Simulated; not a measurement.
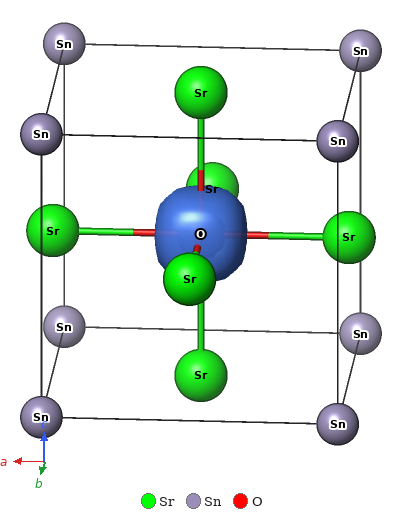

Figure. Sr3SnO. Isosurface of the electron localisation function at 0.75 (blue), seen at an oblique angle. Core shells and regions of very low density are left out. Sticks mark near contacts.

Space group Pm-3m; changed on purpose from its base cell (volume × 0.91); computed pressure about 5 GPa in this cell.

These are results of DFT PBE, scalar-relativistic, plane waves, PAW, not measurements.

In a PAW calculation such maps are meaningful between the atoms, not at the nuclei.

Describe the localisation domains.

Answer. The ELF exceeds this value in one region wrapped around O (its valence shell), counted in one cell of 5 atoms. Any copies at cell faces, edges or corners count once. Profiles from the grid: Sr–O (2.51 Å): the ELF is about 0.10 at the midpoint; no localised pair shows between them. Sr–Sn (3.55 Å): the ELF peaks at about 0.60 in the valence shell of Sn, 1.5 Å from its nucleus, and drops to about 0.10 between the two atoms.

Metal or insulator at this level of theory?

Answer. It has no gap at the Fermi level at this level of theory.

Timing: the PBE single point behind this (5 atoms in its input) took 3 s of wall time on 2 threads of Intel Xeon Platinum 8581C (Emerald Rapids), with a peak memory of 0.5 GiB. The host was shared, so the time is rough. The program was a development build.
